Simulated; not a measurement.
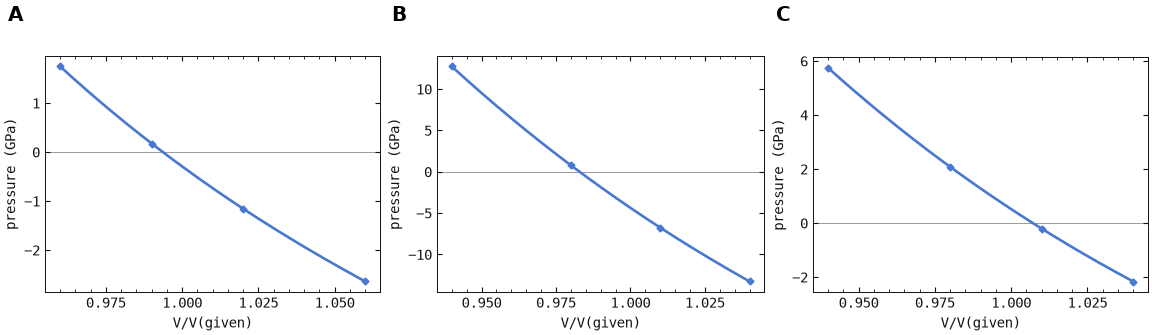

Each panel shows the pressure against V/V(given) for one of these solids: AlAs, F-43m (No. 216), 22.7 Å³/atom; HfB₂, P6/mmm (No. 191), 9.9 Å³/atom; LiGa, Fd-3m (No. 227), 14.7 Å³/atom.

Computed with an electronic-structure code: periodic Kohn-Sham DFT of a crystal at fixed atoms, scaled to the stated factor times the given cell; pressure positive in compression, energy less spherical unpolarised free atoms. Level: PBEsol.

**Match the panels to the solids.**

A is LiGa (pressure from −2.639 GPa to 1.747 GPa); B is HfB₂ (pressure from −13.3 GPa to 12.7 GPa); C is AlAs (pressure from −2.161 GPa to 5.743 GPa).

For HfB₂, limits of the calculation: PAW files made with PBE; field gradient without spin-orbit coupling on heavy atoms; no gap: field gradients move with the k mesh; no spin-orbit coupling on heavy atoms; the atomic fractions, and in a volume scan the shape, are frozen while scaling, which makes layered, chain and framework solids too stiff.

Run times: 12 timed runs behind this (inputs of 2 to 4 atoms) took 3 to 17 s of wall time each (median 4.9 s), on one thread of various Arm Neoverse and Intel Xeon processors. The hosts were shared with other jobs. The program was a development build.
